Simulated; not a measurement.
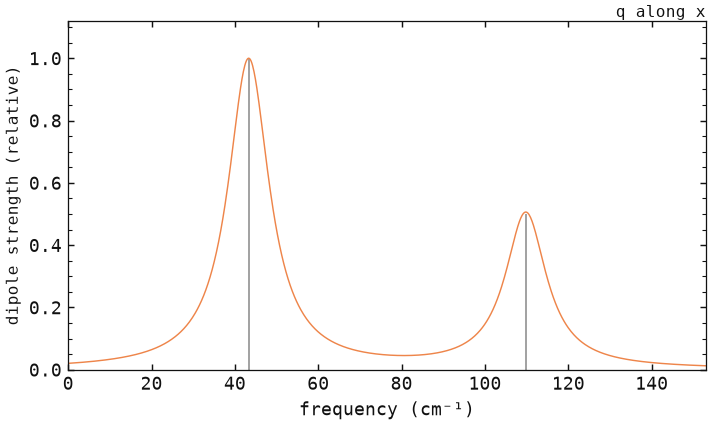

The figure shows the polar optical modes, transverse and longitudinal, approaching the zone centre along x. Lines are broadened by Lorentzians of 12 cm⁻¹ full width; the spectrum is scaled to its strongest line.

Method: optical phonons of an insulator on the approach to the zone centre along x, y and z with the field of polar modes, imaginary frequencies are negative; plane waves with PAW datasets. Level: PBE with D3(BJ), no spin polarisation.

### For which of these solids was it computed?
A. PbF₂, Fm-3m (No. 225), 17.7 Å³/atom
B. TlBr, Pm-3m (No. 221), 30.9 Å³/atom
C. TlI, Pm-3m (No. 221), 37.6 Å³/atom

B, TlBr: strongest line at 43.3, highest clear line at 109.8 cm⁻¹. The others give: PbF₂, strongest line at 105.9, highest clear line at 315.9 cm⁻¹; TlI, strongest line at 28.0, highest clear line at 81.7 cm⁻¹.

For TlBr, limits of the calculation: response not fully shown to be converged on the k mesh.

For TlI, limits of the calculation: response not fully shown to be converged on the k mesh.

Timing: 3 timed runs behind this (PBE+D3(BJ) phonon) needed 77 to 88 s of wall time each, on one thread of Arm Neoverse N1 (where recorded). Launch command: `dft run input.yaml --threads 1 --pin off --max-ram 1228MiB --backend cpu --events-out ev --progress --plain --runs-dir out`. Some hosts were shared, and the program was a development build.
